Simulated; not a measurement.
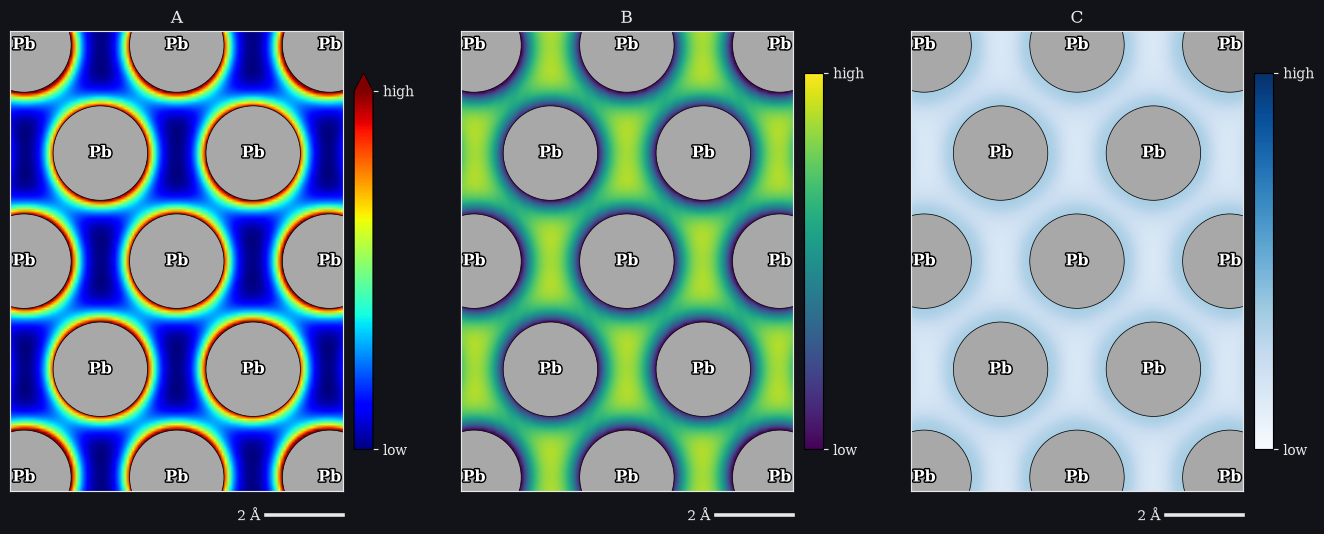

Pb: 3 fields on the (101) plane of the conventional cell, with unlabelled colour scales. Grey discs cover the atomic cores.

Space group Im-3m; a structure from a database of computed crystals, not necessarily the ambient phase.

All numbers below come from Kohn-Sham DFT of a periodic cell, PBE, built-in PAW.

```cif
data_structure
_symmetry_space_group_name_H-M 'P 1'
_symmetry_Int_Tables_number 1
_cell_length_a 3.9593
_cell_length_b 3.9593
_cell_length_c 3.9593
_cell_angle_alpha 90.000
_cell_angle_beta 90.000
_cell_angle_gamma 90.000
_cell_volume 62.07
loop_
_atom_site_label
_atom_site_type_symbol
_atom_site_fract_x
_atom_site_fract_y
_atom_site_fract_z
_atom_site_occupancy
Pb1 Pb 0.00000 0.00000 0.00000 1
Pb2 Pb 0.50000 0.50000 0.50000 1
```

**Which field does each panel show? The fields are: electron localisation function, electrostatic potential energy of an electron and valence pseudo-density.**

Panel A: valence pseudo-density. Panel B: electrostatic potential energy of an electron (low next to the atoms, rising into the space between them). Panel C: electron localisation function. From the grid: Pb–Pb (3.43 Å): the density is about 0.13 e/Å³ at the midpoint; the ELF is about 0.25 at the midpoint; no localised pair shows between them.

Timing: the PBE single point behind this took 0.56 s of wall time on 2 threads of Arm Neoverse V2, with a peak memory of 0.27 GiB. The command was `dft run input.yaml --threads 2 --pin off --max-ram 5632MiB --backend cpu --events-out ev --progress --plain --runs-dir out`. The host was shared, so the time is rough. The program was a development build.
